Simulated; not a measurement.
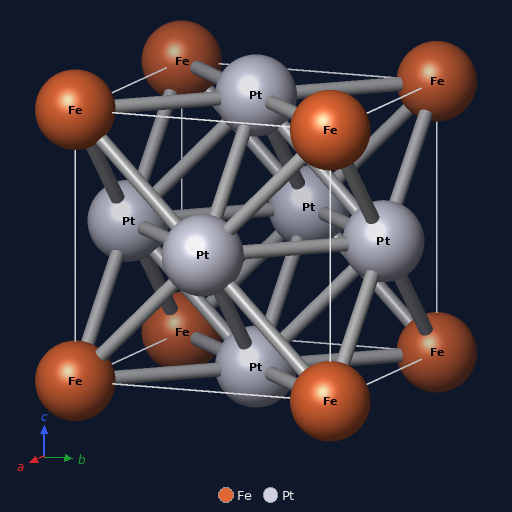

System: FePt₃, space group Pm-3m (No. 221). The picture shows the cell.

Starting cell:
```yaml
crystal:
  lattice:
    - [3.86400, 0.00000, 0.00000]
    - [0.00000, 3.86400, 0.00000]
    - [0.00000, 0.00000, 3.86400]
  atoms:
    - { symbol: Fe, position: [0.00000, 0.00000, 0.00000] }
    - { symbol: Pt, position: [0.00000, 0.50000, 0.50000] }
    - { symbol: Pt, position: [0.50000, 0.00000, 0.50000] }
    - { symbol: Pt, position: [0.50000, 0.50000, 0.00000] }
```

How it was computed, with an electronic-structure code: plane-wave density functional theory, PAW datasets, Gaussian smearing 0.05 eV: magnetic starts at the geometry given; energies counted from the first row's state on a like mesh; signs (u up, d down) over the magnetic atoms in order. Level: PBEsol, collinear spin.

- PAW set: soft_2
- wave cutoff: 420 eV
- k mesh of first row: 10×10×10

Key: 1 = ferromagnetic (signs u); 2 = no spin polarisation; 3 = small parallel starting moments (signs u).

Predict the energy relative to the first start of each magnetic start.

Among these starts the lowest are no. 1 and no. 3, which are equal within what the calculation resolves; no. 2 is 253 meV/atom higher. In rising order: no. 1 (0), no. 3 (0), no. 2 (253), in meV/atom. The largest moment, in μB, is 3.257 for no. 1, 0.000 for no. 2 and 3.257 for no. 3. The pressure, in GPa, is −1.11 for no. 1, −10.52 for no. 2 and −1.11 for no. 3.

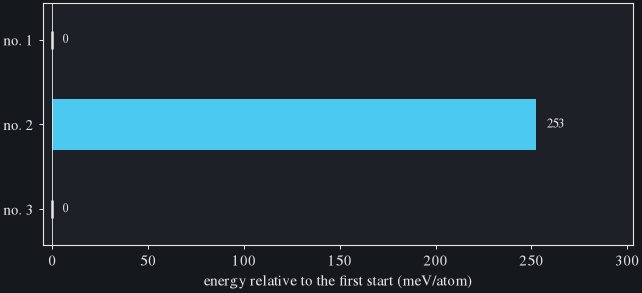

Timing: 3 of the runs behind this (PBEsol single point; inputs of 4 atoms) took 3.9 to 15 s of wall time each, on 4 threads of Intel Xeon at 2.5 GHz (Skylake/Cascade Lake). Launch command: `dft run input.yaml --threads 4 --pin off --max-ram 9216MiB --backend cpu --events-out ev --progress --plain --runs-dir out`. The hosts were shared, and the program was a development build.
